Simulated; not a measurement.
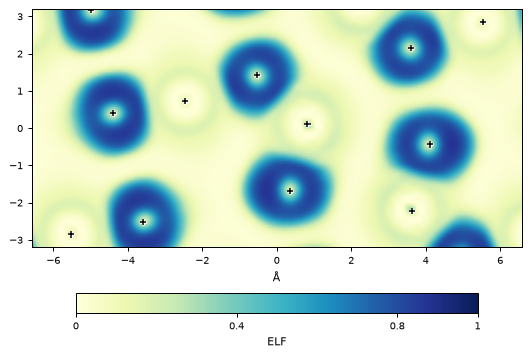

The electron localisation function on a plane through atoms (crosses mark nuclei in the plane).

These are results of an electronic-structure code, DFT PBE, scalar-relativistic, plane waves, PAW, not measurements.

Candidates:
A. Ga₂O₃, a = 12.45 Å, b = 3.08 Å, c = 5.88 Å, α = 90.00°, β = 103.70°, γ = 90.00°. Space group C2/m; a cell that goes back to a database of computed crystals (as listed there, or changed since), not necessarily the ambient phase.
B. Au, a = 4.16 Å, b = 4.16 Å, c = 4.16 Å, α = 90.00°, β = 90.00°, γ = 90.00°. Space group Fm-3m; a cell that goes back to a database of computed crystals (as listed there, or changed since), not necessarily the ambient phase; computed without spin polarisation.

### Which candidate gave the map?

Candidate A: Ga₂O₃ on the (010) plane of the conventional cell, which holds Ga and O. Ga–O (1.86 Å): the ELF peaks at about 0.80 in the valence shell of O, 0.6 Å from its nucleus, and is about 0.40 at the midpoint. Ga–O (1.97 Å): the ELF peaks at about 0.85 in the valence shell of O, 0.6 Å from its nucleus, and is about 0.30 at the midpoint.

Time and hardware: of two timed runs behind this (PBE cell relaxation), the shorter took 3.5 s of wall time and the longer 2.6 min, on 8 threads of Intel Xeon at 2.5 GHz (Skylake/Cascade Lake) or Intel Xeon at 2.7 GHz. The hosts were shared with other jobs. The program was a development build.
